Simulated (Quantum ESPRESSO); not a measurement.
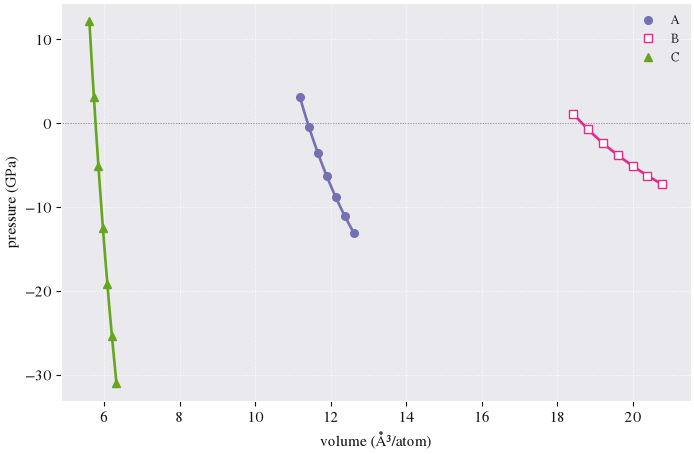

The picture above shows the pressure against volume, with one curve for each compound, for BN, ZnO and ZnS (all in space group P6_3mc (No. 186)). The labels are replaced by letters.

Calculation (Quantum ESPRESSO 7.5): plane-wave DFT, no spin polarisation; energies at scaled volumes of the given cell, shape and fractions fixed, counted from the fit's minimum, third-order Birch-Murnaghan fit. Level: LDA.

```json
{"setting": "occupations", "value": "Fermi–Dirac"}
{"setting": "smearing width", "value": "0.05 eV"}
{"setting": "potentials", "value": "GBRV 1.5 LDA"}
```

Which letter stands for which compound?

Answer. A: ZnO; B: ZnS; C: BN.

Keep in mind: the atomic fractions, and in a volume scan the shape, are frozen while scaling, which makes layered, chain and framework solids too stiff.

Timing: 3 timed runs behind this (LDA equation of state; inputs of 4 atoms) took 59 s to 6 min of wall time each, on 2 MPI ranks of Arm Neoverse V1 or Intel Xeon 6975P-C (Granite Rapids). The hosts were shared with other jobs, which can slow a run.
